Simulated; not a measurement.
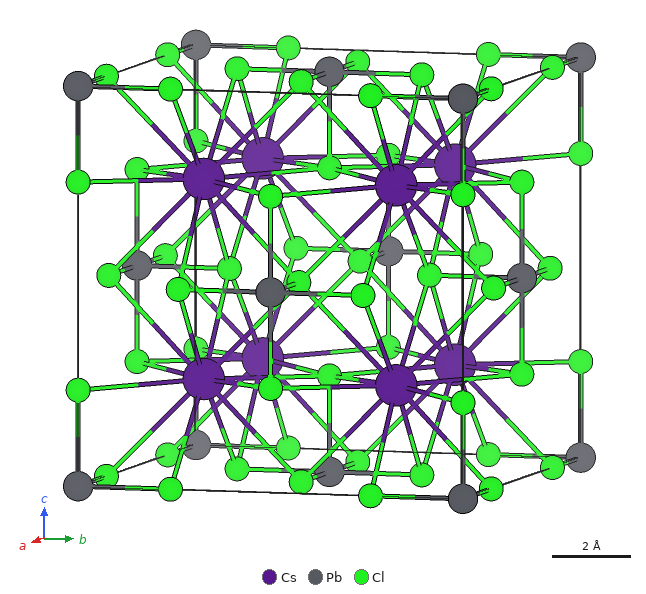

Ball-and-stick drawing of the structure, looking slightly off an axis. The parallelepiped is the conventional unit cell.

Cs$_{2}$PbCl$_{6}$, space group Fm-3m (No. 225), a = 10.43 Å, b = 10.43 Å, c = 10.43 Å, α = 90.00°, β = 90.00°, γ = 90.00°.

Calculation details: unnamed code, DFT, PAW plane waves, r2SCAN; E_cut = 500 eV, k-points about 0.26 Å⁻¹ apart, Fermi-Dirac smearing of 0.017 eV, collinear spins.

What does the calculation say: metal or gapped?

Answer. A semiconductor at this level, with a gap of 2.01 eV on the k-mesh (the true edges may lie between mesh points, so the gap can be somewhat smaller).

State the hydrostatic pressure.

Answer. The computed pressure is 1.5 GPa (compressed: it would expand).

Note that this is a structure as deposited in the Crystallography Open Database, scaled to 100.5 % of the listed volume, and that it hasn't been relaxed. It went into a calculation with the program.

Cost: the run behind this (9 atoms in its input) took 46 s of wall time on 2 threads (processor not recorded). The program was a development build.
